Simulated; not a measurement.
A series of calculations on ZrGeS

## 1. Relaxation

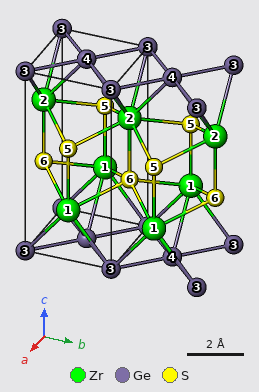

A crystal of ZrGeS (set up in P4/nmm), before the relaxation. A ball-and-stick model of the cell of the calculation, repeated 1 × 2 × 1 with one cell outlined, seen from a free direction.

Case: relaxed at 60 GPa.

These are results of DFT r2SCAN, scalar-relativistic, plane waves, PAW, not measurements.

The input:
```yaml
crystal:
  lattice:
    - [3.3536825858, 0.0, 0.0]
    - [0.0, 3.3536825858, 0.0]
    - [0.0, 0.0, 7.4364500996]
  atoms:
    - { symbol: Zr, position: [0.0, 0.5, 0.2771821464] }
    - { symbol: Zr, position: [0.5, 0.0, 0.7228178536] }
    - { symbol: Ge, position: [0.0, 0.0, 0.0] }
    - { symbol: Ge, position: [0.5, 0.5, 0.0] }
    - { symbol: S, position: [0.0, 0.5, 0.6199646501] }
    - { symbol: S, position: [0.5, 0.0, 0.3800353499] }
basis:
  ecutwfc: 500
kpoints:
  mp_grid: { grid: [10, 10, 6] }
hamiltonian:
  xc: r2scan
scf:
  occupations: { method: gaussian, width: 0.1 }
output:
  forces: true
  stress: true
  eigenvalues: true
relax:
  adjacent_minimum: "off"
  f_tol: 0.008
  max_steps: 50
  cell: { stress_tol: 0.08, p_target: 60.0 }
```

Launched with:
```bash
dft run input.yaml --threads 1 --pin off --max-ram 2560MiB --backend cpu --events-out ev --progress --plain --runs-dir out
```

**Predict the outcome.**

The largest moves relative to the cell, 0.008 Å, are those of Zr1 and Zr2. Zr1 goes along +c. S and Ge stay in place. The volume changes by −2.1 %, with a = b 3.354 → 3.332 Å (−0.7 %), c 7.436 → 7.376 Å (−0.8 %). Among the contacts that change: Zr1–S5 2.549 → 2.521 Å, Zr1–Zr1 3.354 → 3.332 Å, Zr1–S6 2.492 → 2.473 Å, Ge3–Ge4 2.371 → 2.356 Å. The space group stays P4/nmm (No. 129). The energy rises by 103 meV per atom in 2 accepted moves (4 points after the start). With the target pressure of 60 GPa, the enthalpy E + pV changes by −6.8 meV per atom. The largest force component goes from 0.18 to 0.0057 eV/Å. Pressure: 52.87 GPa at the start and 60.01 GPa at the end. The line search rejected the trial step at point 1 of the run, counted from 0. The SCF was repeated once at an unchanged geometry on a basis and grid sized afresh for the cell, which shifted the energy by 0.1 meV per atom at most. Cost: 110 s on 1 thread of Oxide Virtual Turin-like Processor (Zen 5), with other jobs on the host, peak memory 0.76 GiB.

Step by step:

| step | E − E(0), meV/atom | largest force component, eV/Å | pressure, GPa | volume, Å³/atom | note |
| --- | --- | --- | --- | --- | --- |
| 0 | 0.00 | 0.1813 | 52.87 | 13.940 |  |
| 1 | 219.46 | 0.2374 | 67.90 | 13.356 | rejected |
| 2 | 99.40 | 0.0276 | 59.80 | 13.656 |  |
| 3 | 102.50 | 0.0057 | 60.01 | 13.648 |  |
| 4 | 102.64 | 0.0057 | 60.01 | 13.648 | same geometry, new basis |

## 2. Relaxation

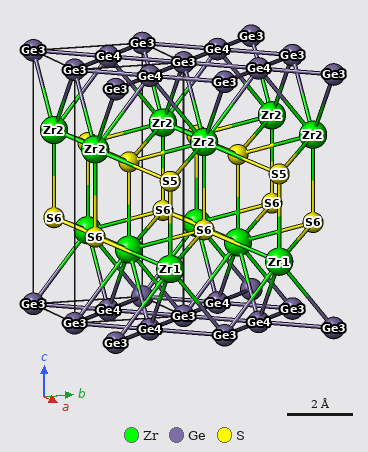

Starting structure of a crystal of ZrGeS (set up in P4/nmm). A ball-and-stick model of the cell of the calculation, repeated 2 × 2 × 1 with one cell outlined, seen slightly off an axis.

The calculation used DFT r2SCAN, scalar-relativistic, plane waves, PAW.

Input file:
```yaml
crystal:
  lattice:
    - [3.626, 0.0, 0.0]
    - [0.0, 3.626, 0.0]
    - [0.0, 0.0, 8.019]
  atoms:
    - { symbol: Zr, position: [0.0, 0.5, 0.276] }
    - { symbol: Zr, position: [0.5, 0.0, 0.724] }
    - { symbol: Ge, position: [0.0, 0.0, 0.0] }
    - { symbol: Ge, position: [0.5, 0.5, 0.0] }
    - { symbol: S, position: [0.0, 0.5, 0.622] }
    - { symbol: S, position: [0.5, 0.0, 0.378] }
basis:
  ecutwfc: 500
kpoints:
  mp_grid: { grid: [10, 10, 6] }
hamiltonian:
  xc: r2scan
scf:
  occupations: { method: gaussian, width: 0.1 }
output:
  forces: true
  stress: true
  eigenvalues: true
  write_density: true
  write_potential: true
  elf: true
  volumetric_format: npy
relax:
  adjacent_minimum: "off"
  f_tol: 0.005
  max_steps: 80
  cell: { stress_tol: 0.05 }
```

Command:
```bash
dft run input.yaml --threads 1 --pin off --max-ram 2560MiB --backend cpu --events-out ev --progress --plain --runs-dir out
```

Question: What does the optimiser find from here?

Answer: The largest moves relative to the cell, 0.011 Å, are those of Zr1 and Zr2. Zr2 goes along +c. By element the largest moves are Zr 0.011 Å, S 0.005 Å. Ge stays in place. The volume changes by +1.4 %, with a = b 3.626 → 3.637 Å (+0.3 %), c 8.019 → 8.078 Å (+0.7 %). Among the contacts that change: Zr1–S5 2.775 → 2.802 Å, Zr1–S6 2.691 → 2.706 Å, Ge3–Ge4 2.564 → 2.572 Å, Zr1–Ge3 2.861 → 2.868 Å. The space group stays P4/nmm (No. 129). After 3 accepted moves (5 points after the start) the energy has fallen by 1.6 meV per atom. Largest force component: 0.12 eV/Å at the start, 0.0012 eV/Å at the end. Pressure: 1.75 GPa at the start and 0.00 GPa at the end. The line search rejected the trial step at point 1 of the run, counted from 0. The SCF was repeated once at an unchanged geometry on a basis and grid sized afresh for the cell, which shifted the energy by 0.1 meV per atom at most.

History of the run:

| step | E − E(0), meV/atom | largest force component, eV/Å | pressure, GPa | volume, Å³/atom | note |
| --- | --- | --- | --- | --- | --- |
| 0 | 0.00 | 0.1164 | 1.75 | 17.572 |  |
| 1 | 2.07 | 0.2751 | -1.86 | 18.075 | rejected |
| 2 | -1.49 | 0.0255 | -0.21 | 17.843 |  |
| 3 | -1.54 | 0.0137 | 0.00 | 17.813 |  |
| 4 | -1.54 | 0.0012 | 0.00 | 17.813 |  |
| 5 | -1.65 | 0.0012 | 0.00 | 17.813 | same geometry, new basis |

## 3. A change

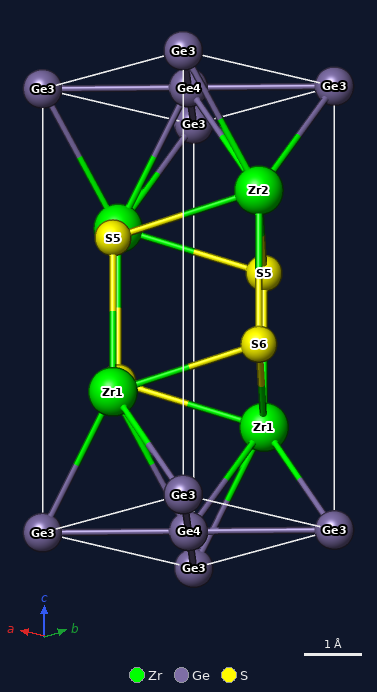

The starting point is a crystal of ZrGeS (set up in P4/nmm). The picture is a ball-and-stick view of the cell of the calculation, seen from a free direction.

These are results of DFT r2SCAN, scalar-relativistic, plane waves, PAW, not measurements. Settings: plane-wave cutoff 500 eV; k-point mesh 10 × 10 × 6; occupations gaussian; smearing width 0.1 eV; no spin polarisation.

Change: The crystal is put under a hydrostatic pressure of 15 GPa. Cell and atoms are relaxed at that pressure.

Input
```yaml
crystal:
  lattice:
    - [3.5210638153, 0.0, 0.0]
    - [0.0, 3.5210638153, 0.0]
    - [0.0, 0.0, 7.8136197194]
  atoms:
    - { symbol: Zr, position: [0.0, 0.5, 0.275703494] }
    - { symbol: Zr, position: [0.5, 0.0, 0.724296506] }
    - { symbol: Ge, position: [0.0, 0.0, 0.0] }
    - { symbol: Ge, position: [0.5, 0.5, 0.0] }
    - { symbol: S, position: [0.0, 0.5, 0.620692715] }
    - { symbol: S, position: [0.5, 0.0, 0.379307285] }
basis:
  ecutwfc: 500
kpoints:
  mp_grid: { grid: [10, 10, 6] }
hamiltonian:
  xc: r2scan
scf:
  occupations: { method: gaussian, width: 0.1 }
output:
  forces: true
  stress: true
  eigenvalues: true
relax:
  adjacent_minimum: "off"
  f_tol: 0.008
  max_steps: 50
  cell: { stress_tol: 0.08, p_target: 15.0 }
```

Command:
```bash
dft run input.yaml --threads 1 --pin off --max-ram 2560MiB --backend cpu --events-out ev --progress --plain --runs-dir out
```

**What does the calculation give for the changed structure?**

It costs 69.7 meV per atom. The pressure goes from 0.0 to 15.0 GPa. The drawn cell changes as follows: a = b 3.637 → 3.525 Å (−3.1 %), c 8.078 → 7.816 Å (−3.2 %); the volume changes by −9.1 %. The largest moves relative to the cell, 0.014 Å, are those of Zr1 and Zr2. Zr2 goes along −c. By element the largest moves are Zr 0.014 Å, S 0.008 Å. Ge stays in place. Some distances before and after: S–Zr 2.802 → 2.689 Å, S–Zr 2.706 → 2.620 Å, Ge–Zr 2.868 → 2.788 Å, Ge–Ge 2.572 → 2.493 Å. The space group stays P4/nmm (No. 129).

The changed structure in the same view:

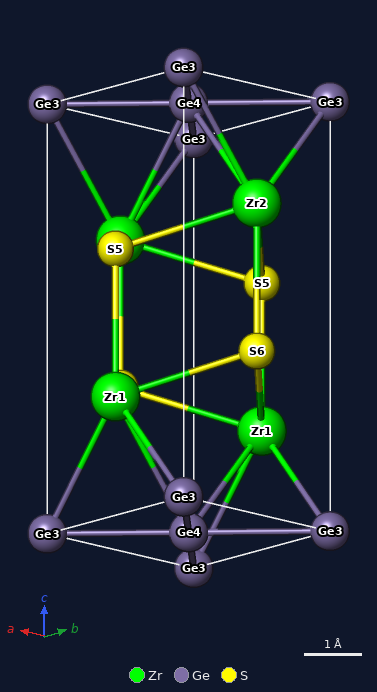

## 4. Series

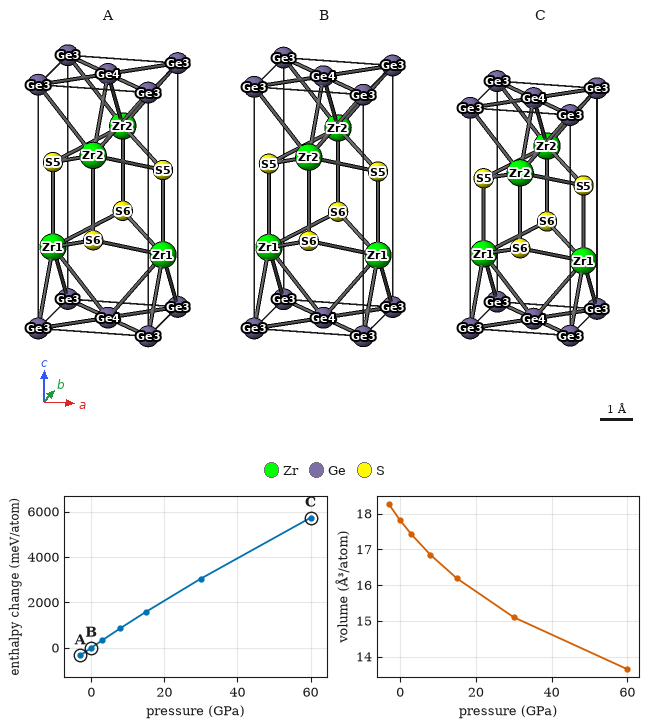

Members of a series of calculations on a crystal of ZrGeS (set up in P4/nmm), marked on the first curve. A ball-and-stick model of the cell of the calculation, seen slightly off an axis.

All numbers below come from DFT r2SCAN, scalar-relativistic, plane waves, PAW. Settings: plane-wave cutoff 500 eV; k-point mesh 10 × 10 × 6; occupations gaussian; smearing width 0.1 eV; no spin polarisation.

**How does the crystal respond to pressure?**

The structure is relaxed at several pressures. A (pressure −3.0 GPa): enthalpy change −338 meV/atom, volume 18.27 Å³ per atom. B (pressure 0.0 GPa): enthalpy change 0.0 meV/atom, volume 17.81 Å³ per atom. C (pressure 60.0 GPa): enthalpy change 5728 meV/atom, volume 13.65 Å³ per atom. The rest compares A with C. Cell: a = b 3.667 → 3.332 Å (−9.1 %), c 8.152 → 7.376 Å (−9.5 %). Volume −25.3 %. Among the bonded contacts that change: S–Zr 2.837 → 2.521 Å, S–Zr 2.728 → 2.473 Å, Ge–Zr 2.889 → 2.643 Å.
